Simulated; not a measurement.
## Run report: CuO, single-point calculation (part 2 of 2)

Continued. System: CuO (C2/c, 4 atoms in the cell). Method: DFT r2SCAN+U, scalar-relativistic, plane waves, PAW, Ueff = 4 eV on Cu d, spin-polarised; cutoff 500 eV, 6×6×4 k-mesh, Gaussian smearing of 0.1 eV, collinear spins. The structure derives from a Materials Project entry.

Geometry of the input (Å; fractional positions):
```
2.1247  -2.0304  0.0000
2.1247  2.0304  0.0000
-0.2253  0.0000  5.1558
Cu 0.5000  0.0000  0.5000
Cu 0.0000  0.5000  0.0000
O  0.5139  0.4861  0.2500
O  0.4861  0.5139  0.7500
```

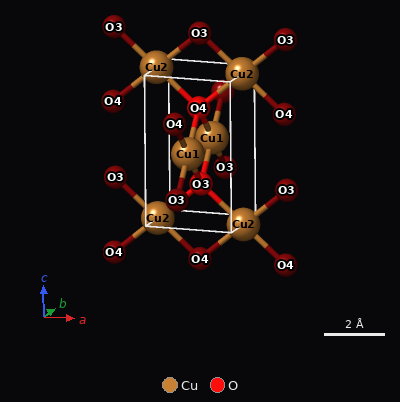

Figure 1. The structure as given in the input (ball-and-stick view of the cell of the calculation, seen slightly off an axis; neighbours outside the cell are drawn fainter; atoms are numbered from 1 in the order of the input). An atom can appear more than once, as a periodic image.

### Log, continued
```
SCF iter   1: F=-14393.982754 eV  HF=-14394.534664 eV  |F-HF|=5.52e-1  |Δ(HF+E_count)|=         —  Δρ=1.11e-1 (↑5.80e-2 ↓1.11e-1)  dr2=1.55e0  dr2_τ=2.80e-2  dr2_m=2.60e0  M=0.519 μB ∫|m|=0.588 μB  β_m=0.30  ethr=3.09e-3  ⟨swp⟩=1.0  Hψ=14944  notcnv=0
preconditioner: auto → Kerker (q_TF=auto, 2.782 Å⁻¹)  [metal: Δε(μ)=0.009 eV  Ē_g=14.789 eV  σ=0.100 eV  W_gap=0.05  n_scr=16 (ndim 8)  ℏωp=32.5 eV  f_vac=0.007  D(μ)=2.52/eV (n_scr^D=26)]
spin=Collinear: Kerker preconditioning applied to the charge; magnetization (m = ρ↑ − ρ↓) channel mixes plain (no charge-response kernel on spin).
SCF iter   2: F=-14395.366871 eV  HF=-14394.750806 eV  |F-HF|=6.16e-1  |Δ(HF+E_count)|=   2.16e-1  Δρ=5.34e-2 (↑5.34e-2 ↓5.00e-2)  dr2=1.65e-1  dr2_τ=1.50e-2  dr2_m=9.46e-1  M=0.745 μB ∫|m|=0.800 μB  β_m=0.30  ethr=3.09e-3  ⟨swp⟩=2.1  Hψ=4921  notcnv=0  κ⁻¹=1.0e0(r=1)
SCF iter   3: F=-14395.458856 eV  HF=-14395.090932 eV  |F-HF|=3.68e-1  |Δ(HF+E_count)|=   3.40e-1  Δρ=3.61e-2 (↑3.61e-2 ↓3.21e-2)  dr2=1.28e-1  dr2_τ=5.79e-3  dr2_m=3.82e-1  M=0.879 μB ∫|m|=0.931 μB  β_m=0.30  ethr=3.30e-4  ⟨swp⟩=2.4  Hψ=5678  notcnv=0  defer=152  κ⁻¹=5.3e-3(r=2)
SCF iter   4: F=-14395.573395 eV  HF=-14395.397305 eV  |F-HF|=1.76e-1  |Δ(HF+E_count)|=   3.06e-1  Δρ=1.97e-2 (↑1.97e-2 ↓1.60e-2)  dr2=3.40e-2  dr2_τ=2.43e-3  dr2_m=1.19e-1  M=1.089 μB ∫|m|=1.141 μB  β_m=0.30  ethr=2.56e-4  ⟨swp⟩=2.0  Hψ=5255  notcnv=0  defer=152  κ⁻¹=2.6e-3(r=3)
SCF iter   5: F=-14395.666459 eV  HF=-14395.512427 eV  |F-HF|=1.54e-1  |Δ(HF+E_count)|=   1.15e-1  Δρ=1.55e-2 (↑1.55e-2 ↓1.40e-2)  dr2=6.51e-2  dr2_τ=2.25e-3  dr2_m=7.15e-2  M=1.354 μB ∫|m|=1.407 μB  β_m=1.00  ethr=6.79e-5  ⟨swp⟩=2.3  Hψ=5620  notcnv=0  defer=165  κ⁻¹=2.8e-4(r=4)
SCF iter   6: F=-14395.753533 eV  HF=-14395.627813 eV  |F-HF|=1.26e-1  |Δ(HF+E_count)|=   1.15e-1  Δρ=1.82e-2 (↑9.63e-3 ↓1.82e-2)  dr2=1.28e-1  dr2_τ=1.71e-3  dr2_m=5.40e-2  M=1.602 μB ∫|m|=1.679 μB  β_m=1.00  ethr=6.79e-5  ⟨swp⟩=2.4  Hψ=5859  notcnv=0  defer=169  κ⁻¹=3.0e-5(r=5)
SCF iter   7: F=-14395.582667 eV  HF=-14395.771995 eV  |F-HF|=1.89e-1  |Δ(HF+E_count)|=   1.44e-1  Δρ=3.08e-2 (↑1.54e-2 ↓3.08e-2)  dr2=5.63e-1  dr2_τ=3.51e-3  dr2_m=8.11e-2  M=1.872 μB ∫|m|=1.966 μB  β_m=1.00  ethr=6.79e-5  ⟨swp⟩=2.0  Hψ=6402  notcnv=0  defer=194  κ⁻¹=3.0e-6(r=6)
SCF iter   8: F=-14395.360781 eV  HF=-14395.912182 eV  |F-HF|=5.51e-1  |Δ(HF+E_count)|=   1.40e-1  Δρ=3.31e-2 (↑2.15e-2 ↓3.31e-2)  dr2=1.01e0  dr2_τ=3.59e-3  dr2_m=2.71e-2  M=1.981 μB ∫|m|=2.098 μB  β_m=1.00  ethr=6.79e-5  ⟨swp⟩=2.4  Hψ=5348  notcnv=0  defer=194  κ⁻¹=2.1e-6(r=7)
SCF iter   9: F=-14395.169438 eV  HF=-14396.070907 eV  |F-HF|=9.01e-1  |Δ(HF+E_count)|=   1.59e-1  Δρ=3.41e-2 (↑2.71e-2 ↓3.41e-2)  dr2=1.32e0  dr2_τ=4.19e-3  dr2_m=6.86e-3  M=2.000 μB ∫|m|=2.135 μB  β_m=1.00  ethr=6.79e-5  ⟨swp⟩=1.5  Hψ=3444  notcnv=0  defer=193  κ⁻¹=2.0e-6(r=8)
SCF iter  10: F=-14394.919026 eV  HF=-14396.245295 eV  |F-HF|=1.33e0  |Δ(HF+E_count)|=   1.74e-1  Δρ=3.73e-2 (↑3.17e-2 ↓3.73e-2)  dr2=1.68e0  dr2_τ=5.39e-3  dr2_m=3.79e-3  M=2.000 μB ∫|m|=2.147 μB  β_m=1.20  ethr=6.79e-5  ⟨swp⟩=1.5  Hψ=3641  notcnv=0  defer=192
Mixer restart at iter 10: flushing history
spin-set hold released at iteration 10 (site moments contracting): the magnetisation degrees of freedom join the quasi-Newton model from the next iteration; the mixer history was flushed
SCF iter  11: F=-14395.890625 eV  HF=-14396.020028 eV  |F-HF|=1.29e-1  |Δ(HF+E_count)|=   2.25e-1  Δρ=1.75e-2 (↑1.75e-2 ↓9.44e-3)  dr2=2.98e-1  dr2_τ=3.29e-3  dr2_m=8.45e-3  M=2.000 μB ∫|m|=2.137 μB  β_m=1.20  ethr=6.79e-5  ⟨swp⟩=2.2  Hψ=6247  notcnv=0  defer=197  κ⁻¹=1.0e0(r=1)
SCF iter  12: F=-14396.011878 eV  HF=-14396.037971 eV  |F-HF|=2.61e-2  |Δ(HF+E_count)|=   1.79e-2  Δρ=7.61e-3 (↑5.25e-3 ↓7.61e-3)  dr2=5.35e-2  dr2_τ=3.74e-4  dr2_m=1.81e-3  M=2.000 μB ∫|m|=2.149 μB  β_m=1.20  ethr=6.79e-5  ⟨swp⟩=2.0  Hψ=6613  notcnv=0  defer=248  κ⁻¹=6.4e-2(r=2)
SCF iter  13: F=-14396.020394 eV  HF=-14396.029455 eV  |F-HF|=9.06e-3  |Δ(HF+E_count)|=   8.52e-3  Δρ=4.70e-3 (↑4.32e-3 ↓4.70e-3)  dr2=2.61e-2  dr2_τ=2.41e-4  dr2_m=1.00e-4  M=2.000 μB ∫|m|=2.156 μB  β_m=1.20  ethr=6.79e-5  ⟨swp⟩=1.9  Hψ=3934  notcnv=0  defer=248  κ⁻¹=3.4e-3(r=3)
SCF iter  14: F=-14396.026957 eV  HF=-14396.024659 eV  |F-HF|=2.30e-3  |Δ(HF+E_count)|=   4.80e-3  Δρ=2.59e-3 (↑2.21e-3 ↓2.59e-3)  dr2=4.84e-3  dr2_τ=9.73e-5  dr2_m=4.41e-5  M=2.000 μB ∫|m|=2.161 μB  β_m=1.20  ethr=5.21e-5  ⟨swp⟩=2.0  Hψ=4762  notcnv=0  defer=248  κ⁻¹=1.3e-3(r=4)
SCF iter  15: F=-14396.028514 eV  HF=-14396.027686 eV  |F-HF|=8.28e-4  |Δ(HF+E_count)|=   3.03e-3  Δρ=2.53e-3 (↑1.32e-3 ↓2.53e-3)  dr2=3.18e-3  dr2_τ=2.68e-5  dr2_m=2.01e-4  M=2.000 μB ∫|m|=2.162 μB  β_m=1.20  ethr=9.69e-6  ⟨swp⟩=2.0  Hψ=5128  notcnv=0  defer=246  κ⁻¹=1.9e-4(r=5)
SCF iter  16: F=-14396.028842 eV  HF=-14396.028421 eV  |F-HF|=4.21e-4  |Δ(HF+E_count)|=   7.35e-4  Δρ=1.71e-3 (↑1.05e-3 ↓1.71e-3)  dr2=1.69e-3  dr2_τ=1.11e-5  dr2_m=6.34e-5  M=2.000 μB ∫|m|=2.162 μB  β_m=1.20  ethr=6.37e-6  ⟨swp⟩=1.0  Hψ=3136  notcnv=0  defer=246  κ⁻¹=4.2e-5(r=6)
SCF iter  17: F=-14396.029042 eV  HF=-14396.029060 eV  |F-HF|=1.84e-5  |Δ(HF+E_count)|=   6.39e-4  Δρ=3.98e-4 (↑2.51e-4 ↓3.98e-4)  dr2=1.60e-4  dr2_τ=1.00e-6  dr2_m=5.19e-6  M=2.000 μB ∫|m|=2.162 μB  β_m=1.20  ethr=3.37e-6  ⟨swp⟩=2.4  Hψ=5057  notcnv=0  defer=246  κ⁻¹=9.2e-6(r=7)
SCF iter  18: F=-14396.029060 eV  HF=-14396.029010 eV  |F-HF|=4.98e-5  |Δ(HF+E_count)|=   5.02e-5  Δρ=1.81e-4 (↑1.68e-4 ↓1.81e-4)  dr2=3.41e-5  dr2_τ=2.04e-7  dr2_m=2.24e-7  M=2.000 μB ∫|m|=2.162 μB  β_m=1.20  ethr=3.21e-7  ⟨swp⟩=2.3  Hψ=4756  notcnv=0  defer=246  κ⁻¹=4.3e-6(r=8)
SCF iter  19: F=-14396.029079 eV  HF=-14396.029062 eV  |F-HF|=1.75e-5  |Δ(HF+E_count)|=   5.15e-5  Δρ=1.76e-4 (↑1.30e-4 ↓1.76e-4)  dr2=1.84e-5  dr2_τ=1.10e-7  dr2_m=5.11e-7  M=2.000 μB ∫|m|=2.162 μB  β_m=1.20  ethr=6.81e-8  ⟨swp⟩=2.0  Hψ=4705  notcnv=0  defer=246  κ⁻¹=1.7e-5(r=8)
SCF iter  20: F=-14396.029082 eV  HF=-14396.029082 eV  |F-HF|=7.46e-7  |Δ(HF+E_count)|=   1.99e-5  Δρ=7.01e-5 (↑7.01e-5 ↓6.93e-5)  dr2=3.41e-6  dr2_τ=6.66e-8  dr2_m=2.31e-8  M=2.000 μB ∫|m|=2.163 μB  β_m=1.20  ethr=3.68e-8  ⟨swp⟩=2.0  Hψ=5110  notcnv=0  defer=246  κ⁻¹=1.5e-5(r=8)
SCF iter  21: F=-14396.029084 eV  HF=-14396.029083 eV  |F-HF|=7.24e-7  |Δ(HF+E_count)|=   1.17e-6  Δρ=2.46e-5 (↑2.26e-5 ↓2.46e-5)  dr2=3.93e-7  dr2_τ=8.83e-9  dr2_m=6.05e-9  M=2.000 μB ∫|m|=2.162 μB  β_m=1.20  ethr=6.81e-9  ⟨swp⟩=2.2  Hψ=4288  notcnv=0  defer=246  κ⁻¹=9.2e-6(r=8)
SCF iter  22: F=-14396.029084 eV  HF=-14396.029084 eV  |F-HF|=2.42e-7  |Δ(HF+E_count)|=   7.85e-7  Δρ=1.03e-5 (↑1.03e-5 ↓1.02e-5)  dr2=6.75e-8  dr2_τ=1.73e-9  dr2_m=7.16e-10  M=2.000 μB ∫|m|=2.162 μB  β_m=1.20  ethr=2.00e-10  ⟨swp⟩=6.9  Hψ=13019  notcnv=0  κ⁻¹=9.9e-6(r=8)
SCF iter  23: F=-14396.029084 eV  HF=-14396.029084 eV  |F-HF|=1.33e-7  |Δ(HF+E_count)|=   1.73e-7  Δρ=9.69e-6 (↑7.84e-6 ↓9.69e-6)  dr2=4.78e-8  dr2_τ=7.92e-10  dr2_m=9.89e-10  M=2.000 μB ∫|m|=2.162 μB  β_m=1.20  ethr=1.35e-10  ⟨swp⟩=4.3  Hψ=9383  notcnv=0  κ⁻¹=3.6e-6(r=8)
SCF iter  24: F=-14396.029084 eV  HF=-14396.029084 eV  |F-HF|=2.27e-9  |Δ(HF+E_count)|=   1.63e-7  Δρ=2.18e-6 (↑2.11e-6 ↓2.18e-6)  dr2=6.39e-9  dr2_τ=4.95e-11  dr2_m=1.15e-10  M=2.000 μB ∫|m|=2.162 μB  ethr=9.56e-11  ⟨swp⟩=4.6  Hψ=10577  notcnv=0
SCF 1 converged in 24 iterations: F = -14396.029084 eV  dr2 = 6.39e-9
  greatest PAW one-centre occupation: 1.000 electrons in one spin orbital (limit 2), on the Cu atom at site 1 (counted from 0), in its partial waves of l = 0
this state was not tested for a lower state beside it, because the mixer in use, unlike msr1, does not test its closes by its own steps (another_mixer; see scf.mixing.algorithm and scf.lower_state_search)
SCF converged after 24 iterations
Magnetization: 1.9999 μB (25.9999 up, 24.0001 down)
Absolute magnetization: 2.1363 μB (∫|ρ↑−ρ↓|, with the PAW one-centre terms)
Spin contamination: 0.0066 ħ² per cell (⟨S²⟩ above its minimum at these occupations)
Per-site moments (μB) at R_I (Å): [(0.6843322669920545, 0.8064041084286186), (0.684332266992054, 0.8064041084286186), (0.31773341045036074, 0.8064041084286186), (0.3177334104503607, 0.8064041084286186)]
Free energy (F): -14396.029084 eV
Harris-Foulkes:  -14396.029084 eV  (|F-HF|=2.27e-9)
Internal energy: -14396.029064 eV  (E = F + TS)
E sigma→0 (E₀):  -14396.029074 eV
Entropy (-TS):   -0.000020 eV (-0.005 meV/atom)
Fermi energy:    10.509968 eV
--- Per-component energies (eV) ---
  E_band       = -1039.789167
  E_kinetic    = 941.759683
  E_local      = -10163.967251  (includes V_loc(G=0)·N_el)
  E_nonlocal   = 878.692637
  E_hartree    = 4398.911689
  E_xc         = -311.358373
  E_vxc        = -455.037466  (∫ρ·V_xc dr)
  E_hubbard    = 1.245498  (on-site DFT+U / exact-exchange correction)
  E_vhub       = -34.696799  (the Hubbard potential's part of the band-sum identity)
  E_paw        = -3665.832776  (= ΣΔE_a)
  E_vpaw       = -1034.741157  (= ΣTr[D̂ρ^β])
  E_aug_tail   = 0.002485  (compensation charges beyond the density's cutoff)
  E_vtau       = 30.381959  (kinetic-family band-sum trace: ∫τ·v_τ [+ j·A + Jᵃ·Aᵃ] dr)
  E_ewald      = -6474.816558
  E_core_change = -0.666098  (= ΣΔE_core)
  E_smearing   = -0.000020  (= −TS)
  E_closure    = -0.000000  (closes the sum)
  Σ components = -14396.029084   (vs F -14396.029084, Δ=0.00e0)
--- Forces (eV/Å), atoms counted from 1 ---
  atom   1  Cu     0.00000000     0.00000000     0.00000000
  atom   2  Cu     0.00000000     0.00000000     0.00000000
  atom   3  O      0.00000000     0.00478978    -0.00000000
  atom   4  O     -0.00000000    -0.00478978     0.00000000
  max |Σ_I F_I| component: 1.26e-28 eV/Å
--- Stress (GPa, compression-positive) ---
       -4.699936       0.000000       0.378072
        0.000000      -4.303751       0.000000
        0.378530       0.000000      -1.711378
  P = ⅓ Tr σ = -3.5717 GPa (-35.717 kbar)
--- Band table (eV; the first three rows and the last of 94) ---
  k-point 0 ↑: bands = ["-107.1528", "-107.1524", "-63.3189", "-63.3161", "-63.3074", "-63.3053", "-62.1915", "-62.1913", "-10.3154", "-9.0055", "1.6408", "2.6312", "2.7034", "4.4588", "4.6369", "4.8584", "5.1883", "5.2243", "5.3626", "5.4385", "6.5653", "7.0054", "7.0194", "7.9355", "9.7991", "9.8989", "11.8491", "17.0050", "18.0964", "24.2667", "25.2157", "25.6955"]
  k-point 1 ↑: bands = ["-107.1526", "-107.1524", "-63.3184", "-63.3164", "-63.3072", "-63.3057", "-62.1914", "-62.1914", "-10.1508", "-9.2314", "2.1599", "2.6650", "2.7171", "4.2855", "4.6624", "4.7717", "5.0083", "5.0270", "5.3711", "5.4252", "6.5112", "7.2373", "7.4094", "7.4384", "9.5365", "9.6196", "12.6462", "15.5968", "19.9719", "24.4344", "24.9996", "25.4980"]
  k-point 2 ↑: bands = ["-107.1524", "-107.1524", "-63.3174", "-63.3174", "-63.3065", "-63.3065", "-62.1914", "-62.1914", "-9.7208", "-9.7208", "2.7157", "2.7157", "3.3608", "3.3608", "4.6903", "4.6903", "4.8861", "4.8861", "5.3974", "5.3974", "6.5660", "6.5660", "7.9063", "7.9063", "9.1954", "9.1954", "14.0604", "14.0604", "22.6510", "22.6510", "24.9526", "24.9526"]
  k-point 46 ↓: bands = ["-105.8594", "-105.8594", "-61.7714", "-61.7714", "-61.6763", "-61.6763", "-61.6697", "-61.6697", "-8.2338", "-8.2338", "4.0059", "4.0059", "4.2102", "4.2102", "5.4607", "5.4607", "5.7735", "5.7735", "5.9236", "5.9236", "7.6958", "7.6958", "7.8893", "7.8893", "11.6109", "11.6109", "14.7882", "14.7882", "21.6921", "21.6921", "22.8521", "22.8521"]
Occupation matrices written to [file]
--- Löwdin populations: 4 sites ---
  site symbol       q [e]    m [muB]
     0     Cu     17.8718     0.5985
     1     Cu     17.8718     0.5985
     2      O      7.0057     0.3978
     3      O      7.0057     0.3978
  spilling = 0.004901 (of n_electrons = 50.000000)
```

### File populations.tsv
```
# site	symbol	l	j	q_up	q_dn
# orbitals = lowdin
# n_electrons = 50.000000
# spilling = 0.004901
# projection_atom_Cu: [Ne] 3s2 3p6 3d10 4s1
# projection_atom_O: [He] 2s2 2p4
0	Cu	0_3S	-	0.998707	0.998678
0	Cu	0_4S	-	0.273259	0.296686
0	Cu	1_3P	-	2.999231	2.999150
0	Cu	2_3D	-	4.963951	4.342138
1	Cu	0_3S	-	0.998707	0.998678
1	Cu	0_4S	-	0.273259	0.296686
1	Cu	1_3P	-	2.999231	2.999150
1	Cu	2_3D	-	4.963951	4.342138
2	O	0_2S	-	0.934318	0.899040
2	O	1_2P	-	2.767400	2.404924
3	O	0_2S	-	0.934318	0.899040
3	O	1_2P	-	2.767400	2.404924
```

### Results in brief

- outcome: converged
- space group (tolerance 0.01 Å): C2/c (15)
- electrons treated: 50
- free energy: −14396.0291 eV
- Fermi energy: 10.510 eV
- gap on the k-point mesh: 0.35 eV
- net moment of the cell: 2.00 μB
- integrated absolute moment: 2.14 μB
- pressure: −3.57 GPa
- largest force (length of the vector): 0.005 eV/Å
- hardware: 1 thread of Intel Xeon @ 2.50GHz (Skylake/Cascade Lake), 189 GiB of memory available, shared host
- wall time: 96 s
- peak memory: 0.59 GiB

The electronic state found may not be the lowest one. The program warns: no lower state was ruled out.
